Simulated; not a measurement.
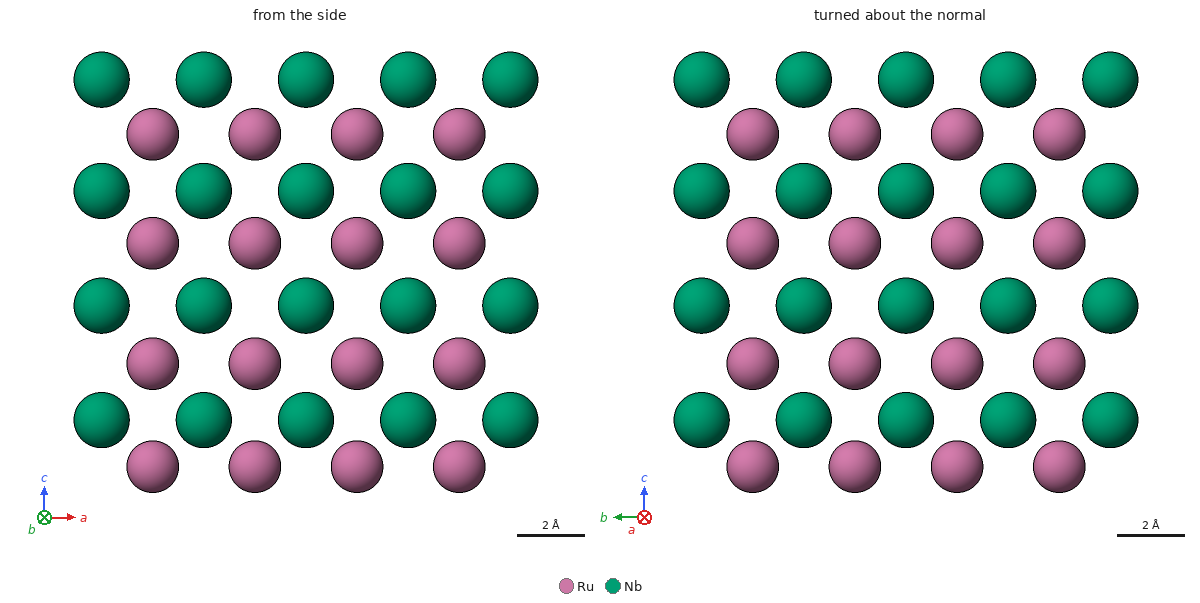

A spheres-only picture of a periodic slab, seen from the side and turned about the normal. The surface normal points up in side views; the vacuum is left out. 4×4 cells are drawn in the plane, with atoms at the edges repeated.

The cell holds 4 Nb, 4 Ru. The slab was cut from bulk NbRu (P4/mmm).

**Which atoms form the outer planes?**

The top face ends in Nb, the bottom face in Ru. The faces differ, so the slab can carry a dipole.

**How far apart are the outermost atoms along the normal?**

About 12 Å from the lowest to the highest atom.

**Give the sequence of planes from the top.**

Eight planes: Nb / Ru / Nb / Ru / Nb / Ru / Nb / Ru.

**Which (hkl) is this?**

(0 0 1).

Theory: DFT PBE, scalar-relativistic, plane waves, PAW. Numerical settings: a 420 eV plane-wave basis, an 11×11×1 grid in reciprocal space, Gaussian smearing of 0.1 eV, no spin polarisation.

**Estimate the work function for the two faces.**

4.50 eV at the top and 4.34 eV at the bottom.

The model was built from a structure based on an entry of the Crystallography Open Database, from which, or from its relaxed cell, a slab was cut. The atoms were relaxed in a fixed cell with the program, DFT PBE, scalar-relativistic, plane waves, PAW.

Cost: the PBE relaxation behind this (8 atoms in its input) took 2.9 min (wall time) on one thread (processor not recorded). The program was a development build.
